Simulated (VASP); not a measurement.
Crystal: MgO2, the geometry relaxed with VASP, VASP Kohn-Sham DFT of a periodic cell, PBE, VASP PAW PBE potentials, recommended, release 54.

Space group Pa-3 (No. 205). a = 4.886 Å, b = 4.886 Å, c = 4.886 Å, α = 90.00°, β = 90.00°, γ = 90.00°
```csv
atom,site,symmetry,x,y,z
Mg,4a,.-3.,0.0000,0.0000,0.0000
O,8c,.3.,0.5890,0.9110,0.0890
```

What does its first Brillouin zone look like, and which path through it is standard?

Answer. It has a simple cubic lattice (cP; extended symbol cP1). The zone is a cube: 6 faces (6 with 4 edges), 12 edges, 8 vertices. Path: Γ–X–M–Γ–R–X | R–M–X₁.

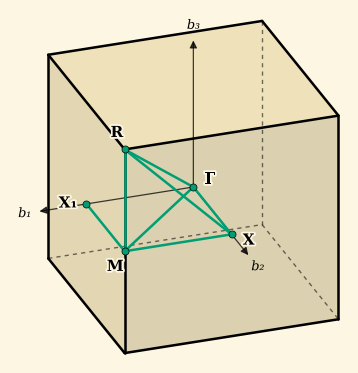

Labels and path follow the convention of Hinuma et al. (2017), as computed by seekpath; the arrows show the directions of the reciprocal primitive vectors b₁, b₂, b₃, in which coordinates are given; lengths include the factor 2π.

| point | k₁ | k₂ | k₃ | length of k (1/Å) |
| --- | --- | --- | --- | --- |
| Γ | 0 | 0 | 0 | 0.000 |
| R | 1/2 | 1/2 | 1/2 | 1.114 |
| M | 1/2 | 1/2 | 0 | 0.909 |
| X | 0 | 1/2 | 0 | 0.643 |
| X₁ | 1/2 | 0 | 0 | 0.643 |

The PBE cell relaxation behind this (12 atoms in its input) took 4.9 min (wall time) on one MPI rank of Intel Xeon Platinum 8488C (Sapphire Rapids). The command was `mpirun -np 1 vasp_std > vasp.out`. The host was shared, so the time is rough.
